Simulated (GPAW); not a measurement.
# BaBrF (P4/nmm) in GPAW: reference runs

Aim: a first look at BaBrF with PBEsol, on the cell as given.

Everything below comes from runs of GPAW 26.7.0. Logs are shortened: lines on timing, memory, paths and dates and some standing lists are left out, and cuts for length are marked. The log counts tension as positive stress, the text compression.

## 1. The crystal as given

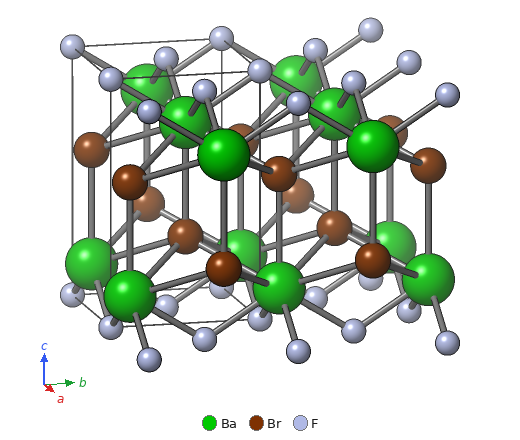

The structure, seen slightly off an axis (barium green, bromine brown, fluorine light blue).

## 2. Single point, PBEsol

Contents of run.py:

```python
from ase import Atoms
from ase.dft.bandgap import bandgap
from ase.io import write
from ase.units import GPa
from gpaw import GPAW, PW, setup_paths

setup_paths.insert(0, '.')

atoms = Atoms(['Ba', 'Ba', 'Br', 'Br', 'F', 'F'],
              cell=[[4.508, 0.0, 0.0],
                    [0.0, 4.508, 0.0],
                    [0.0, 0.0, 7.441]],
              scaled_positions=[[0.0, 0.5, 0.8089],
                                [0.5, 0.0, 0.1911],
                                [0.0, 0.5, 0.3503],
                                [0.5, 0.0, 0.6497],
                                [0.5, 0.5, 0.0],
                                [0.0, 0.0, 0.0]],
              pbc=True)

calc = GPAW(mode=PW(800),
            xc='PBEsol',
            kpts={'size': (6, 6, 4), 'gamma': True},
            occupations={'name': 'fermi-dirac', 'width': 0.05},
            nbands=40,
            convergence={'density': 1e-05, 'energy': 1e-05},
            maxiter=150,
            txt='gpaw.txt')
atoms.calc = calc
energy = atoms.get_potential_energy()
forces = atoms.get_forces()
stress = atoms.get_stress()
calc.write('gs.gpw')
write('result.traj', atoms)
print(f'Energy: {energy:.6f} eV')
print('Forces (eV/A):')
print(forces.round(4))
print('Stress (GPa):', (stress / GPa).round(3))
print('Fermi level:', round(calc.get_fermi_level(), 4), 'eV')
print(f'Gap: {bandgap(calc)[0]:.4f} eV, direct: {bandgap(calc, direct=True)[0]:.4f} eV')
```

Potentials or basis: PAW data sets generated in the run's folder for this functional, pw.

On the command line:

```
$ gpaw-setup -f PBEsol Ba Br F
$ OMP_NUM_THREADS=1 python run.py
```

gpaw.txt:

```text
__  _  _
 | _ |_)|_||  |
 |__||  | ||/\| - 26.7.0

Input parameters:
  mode=PW(ecut=800.0),
  convergence={'density': 1e-05, 'energy': 1e-05},
  kpts=MonkhorstPack(size=(6, 6, 4), gamma=True),
  maxiter=150,
  nbands=40,
  occupations=Occupations(name='fermi-dirac', width=0.05),
  xc=XC(name='PBEsol')

Diagonalizing LCAO Hamiltonian
Converting LCAO to pw mode
    .----------.
   /|          |
  / |          |
 * Ba          |
 |  |          |
 |  |          |
 |  |  Br      |
 | Br          |
 |  |          |
 |  .----------.
 | /   Ba     /
 |/          /
 F----------*

Atoms  # Å, Bohr magnetons
|   | symbol |        x |        y |        z |    initial magnetic moments |
|---|--------|----------|----------|----------|-----------------------------|
| 0 |     Ba | 0.000000 | 2.254000 | 6.019025 | ( 0.0000,  0.0000,  0.0000) |
| 1 |     Ba | 2.254000 | 0.000000 | 1.421975 | ( 0.0000,  0.0000,  0.0000) |
| 2 |     Br | 0.000000 | 2.254000 | 2.606582 | ( 0.0000,  0.0000,  0.0000) |
| 3 |     Br | 2.254000 | 0.000000 | 4.834418 | ( 0.0000,  0.0000,  0.0000) |
| 4 |      F | 2.254000 | 2.254000 | 0.000000 | ( 0.0000,  0.0000,  0.0000) |
| 5 |      F | 0.000000 | 0.000000 | 0.000000 | ( 0.0000,  0.0000,  0.0000) |

Unit cell  # Å
| periodic |        x |        y |        z |  lengths |    angles |
|----------|----------|----------|----------|----------|-----------|
|      yes | 4.508000 | 0.000000 | 0.000000 | 4.508000 | 90.000000 |
|      yes | 0.000000 | 4.508000 | 0.000000 | 4.508000 | 90.000000 |
|      yes | 0.000000 | 0.000000 | 7.441000 | 7.441000 | 90.000000 |

Number of symmetries: 8
Symmetry operations  # r_c * U_cc + t_c -> r_c
|   | kind |            matrix            |
|---|------|------------------------------|
| 0 |  E   |  1, 0, 0,  0, 1, 0,  0, 0, 1 |
| 1 |  σ   |  1, 0, 0,  0,-1, 0,  0, 0, 1 |
| 2 |  C2  |  0, 1, 0,  1, 0, 0,  0, 0,-1 |
| 3 |  S4  |  0, 1, 0, -1, 0, 0,  0, 0,-1 |
| 4 |  S4  |  0,-1, 0,  1, 0, 0,  0, 0,-1 |
| 5 |  C2  |  0,-1, 0, -1, 0, 0,  0, 0,-1 |
| 6 |  σ   | -1, 0, 0,  0, 1, 0,  0, 0, 1 |
| 7 |  C2  | -1, 0, 0,  0,-1, 0,  0, 0, 1 |

BZ-sampling:
  Number of BZ points: 144
  Number of IBZ points: 30

  Monkhorst-Pack size: [6, 6, 4]
  Monkhorst-Pack shift: [0.08333333333333333, 0.08333333333333333, 0.125]

K-points  # in reciprocal-cell coordinates
|     |                                coordinates |     weight |
|-----|--------------------------------------------|------------|
|   0 | (  0.00000000,   0.00000000,   0.00000000) | 0.00694444 |
|   1 | (  0.00000000,   0.00000000,   0.25000000) | 0.01388889 |
|   2 | (  0.00000000,   0.00000000,   0.50000000) | 0.00694444 |
|   3 | (  0.16666667,   0.00000000,   0.00000000) | 0.02777778 |
|   4 | (  0.16666667,   0.00000000,   0.25000000) | 0.05555556 |
|   5 | (  0.16666667,   0.00000000,   0.50000000) | 0.02777778 |
|   6 | (  0.16666667,   0.16666667,   0.00000000) | 0.02777778 |
|   7 | (  0.16666667,   0.16666667,   0.25000000) | 0.05555556 |
|   8 | (  0.16666667,   0.16666667,   0.50000000) | 0.02777778 |
|   9 | (  0.33333333,   0.00000000,   0.00000000) | 0.02777778 |
| ... |                                            |            |
|  29 | (  0.50000000,   0.50000000,   0.50000000) | 0.00694444 |

Plane wave coefficients: 7800
Cutoff: 800.0 eV

Spin-components: 1 (collinear spins)
Bands:           40
Projectors:      32
Spin-degeneracy: 2
Datatype:        complex128

Parallelization:
  kpt:    1
  domain: 1
  band:   1

Density:
  Valence electrons: 48.0
  Components: 1
  Grid points: [30 30 49]
  Charge: 0.0  # |e|

Potential:
  Grid points: [30 30 49]

species:
  Ba:
    name:    Barium
    Z:       56.0
    valence: 10
    core:    46
    charge:  0.0  # [|e|]
    compensation charges:
      type: gauss
      rc: 0.37  # [Å]
      lmax: 2
    cutoffs:
      filter: 2.06  # [Å]
      core: 2.33  # [Å]
    projectors
    | kind |    occ | energy [eV] | rcut [Å] |
    |------|--------|-------------|----------|
    |   5s |  2.000 |     -33.673 |    1.164 |
    |   6s |  2.000 |      -3.245 |    1.164 |
    |   5p |  6.000 |     -18.749 |    1.164 |
    |    p |        |       0.000 |    1.164 |
    |    d |        |       0.000 |    1.164 |
    |    d |        |      27.211 |    1.164 |

    Using partial waves for Ba as LCAO basis

  Br:
    name:    Bromine
    Z:       35.0
    valence: 7
    core:    28
    charge:  0.0  # [|e|]
    compensation charges:
      type: gauss
      rc: 0.35  # [Å]
      lmax: 2
    cutoffs:
      filter: 1.98  # [Å]
      core: 2.38  # [Å]
    projectors
    | kind |    occ | energy [eV] | rcut [Å] |
    |------|--------|-------------|----------|
    |   4s |  2.000 |     -20.120 |    1.111 |
    |   4p |  5.000 |      -7.856 |    1.111 |
    |    s |        |       7.091 |    1.111 |
    |    p |        |      19.355 |    1.111 |
    |    d |        |       0.000 |    1.111 |

    Using partial waves for Br as LCAO basis

  F:
    name:    Fluorine
    Z:       9.0
    valence: 7
    core:    2
    charge:  0.0  # [|e|]
    compensation charges:
      type: gauss
      rc: 0.20  # [Å]
      lmax: 2
    cutoffs:
      filter: 1.14  # [Å]
      core: 0.74  # [Å]
    projectors
    | kind |    occ | energy [eV] | rcut [Å] |
    |------|--------|-------------|----------|
    |   2s |  2.000 |     -29.719 |    0.635 |
    |   2p |  5.000 |     -11.050 |    0.635 |
    |    s |        |      -2.507 |    0.635 |
    |    p |        |      16.162 |    0.635 |
    |    d |        |       0.000 |    0.635 |

    Using partial waves for F as LCAO basis

Reference energy: -589504.195471  # eV

eigensolver:
  PPCG
  Converge bands: occupied
  niter=2

density mixing:
  MSR1-Mixer
  Pratt-step length: 0.05
  Maximum mixing coefficient: 0.75
  Old densities: 10
  SVD Regularization: 0.005
  Good broyden scale: 1.0
  Trust region scale: 1.0
  Backstep threshold: 4.0
  History deletion threshold: 6.0
  Fourier metric: weight=20.0, sigma=0.015

occupation numbers:
  Fermi-Dirac:
    width: 0.0500  # eV

poisson solver:
  ecut: 6400.0  # eV

xc functional:
[... 7 lines left out ...]

SCF iterations
|iter     | |      energy | eigst |  dens |
|---------|-|-------------|-------|-------|
|iter:   1| |  -31.068375 | +0.34 |       |
|iter:   2| |  -31.077374 | -1.53 | -1.25 |
|iter:   3| |  -30.414597 | -1.08 | -1.31 |
|iter:   4| |  -30.389608 | -2.99 | -1.58 |
|iter:   5| |  -30.399318 | -3.56 | -1.84 |
|iter:   6| |  -30.401668 | -4.52 | -2.36 |
|iter:   7| |  -30.401801 | -5.79 | -2.97 |
|iter:   8| |  -30.401810c| -6.30 | -3.54 |
|iter:   9| |  -30.401811c| -7.11 | -4.18 |
|iter:  10| |  -30.401811c| -7.94c| -4.56 |
|iter:  11| |  -30.401811c| -8.80c| -5.10c|

Converged in 11 steps
Energy contributions relative to reference atoms: (reference = -589504.195471)

Energy contributions:
  Kinetic:          31.265410
  Coulomb:         -30.196945
  Zero:              0.084046
  External:          0.000000
  Xc:              -31.554322
  Entropy:          -0.000000
  Spinorbit:         0.000000
  ----------------------------
  Free energy:     -30.401811
  Extrapolated:    -30.401811

dipole moment: (-58.602774, -58.602774, -44.453518)  # |e|*Ang

Fermi level: 6.168
Eigenvalues  # (at kpt = [0.000, 0.000, 0.000])
| band index |      eig [eV] | occ [0-2] |
|------------|---------------|-----------|
|          0 |       -21.654 |     2.000 |
|        ... |               |           |
|         16 |         1.117 |     2.000 |
|         17 |         1.117 |     2.000 |
|         18 |         2.184 |     2.000 |
|         19 |         2.625 |     2.000 |
|         20 |         2.625 |     2.000 |
|         21 |         3.391 |     2.000 |
[... 8 lines left out ...]
|         30 |        10.841 |     0.000 |
|         31 |        11.363 |     0.000 |
|        ... |               |           |
|         39 |        15.287 |     0.000 |

Gap: 4.741 eV
Transition (v -> c):
  (s=0, k=0, n=23, [0.00, 0.00, 0.00]) -> (s=0, k=0, n=24, [0.00, 0.00, 0.00])
No difference between direct/indirect transitions

Forces  # eV/Ang
|       x |       y |        z |
|---------|---------|----------|
| 0.00000 | 0.00000 | -0.00381 |  # Ba   0
| 0.00000 | 0.00000 |  0.00381 |  # Ba   1
| 0.00000 | 0.00000 |  0.01187 |  # Br   2
| 0.00000 | 0.00000 | -0.01187 |  # Br   3
| 0.00000 | 0.00000 |  0.00000 |  # F    4
| 0.00000 | 0.00000 |  0.00000 |  # F    5

Stress tensor  # eV/Ang^3
|         x |        y |         z |
|-----------|----------|-----------|
|  0.007384 | 0.000000 | -0.000000 |
|  0.000000 | 0.007384 |  0.000000 |
| -0.000000 | 0.000000 |  0.006783 |

# Writing to gs.gpw (mode='')
```

Wall time 98 s (1 thread of Intel Xeon 6975P-C (Granite Rapids), shared host); peak memory 0.43 GiB.

Results:

```
Free energy            : -30.4018 eV
Pressure               : -1.2 GPa
Largest force          : 0.012 eV/Å
Band gap on the k mesh : 4.74 eV, direct
```

Forces on the atoms (eV/Å):
```
Ba   0.000  0.000 -0.004
Ba   0.000  0.000  0.004
Br   0.000  0.000  0.012
Br   0.000  0.000 -0.012
F    0.000  0.000  0.000
F    0.000  0.000  0.000
```

Levels at points of the mesh, in eV from the valence-band top:
```
           k point  band 20  band 21  band 22  band 23  band 24  band 25  band 26  band 27  band 28  band 29
(0.00, 0.00, 0.00)    -0.81    -0.81    -0.05     0.00     0.00     4.74     5.20     5.99     6.37     6.41
(0.00, 0.00, 0.50)    -0.71    -0.71    -0.59    -0.06    -0.06     5.35     5.52     6.21     6.53     6.75
(0.50, 0.00, 0.00)    -1.19    -0.69    -0.69    -0.33    -0.33     5.78     5.78     6.28     6.28     6.98
(0.50, 0.00, 0.50)    -1.32    -0.65    -0.65    -0.30    -0.30     6.03     6.03     7.05     7.05     7.28
(0.50, 0.50, 0.00)    -1.52    -0.68    -0.68    -0.33    -0.33     6.17     6.17     6.74     6.74     8.10
(0.50, 0.50, 0.50)    -1.53    -0.62    -0.62    -0.32    -0.32     6.83     6.83     7.05     7.05     8.03
```

Caveat: spin-orbit coupling is left out, which moves the levels of the heavy elements. A k mesh can miss the band edges.
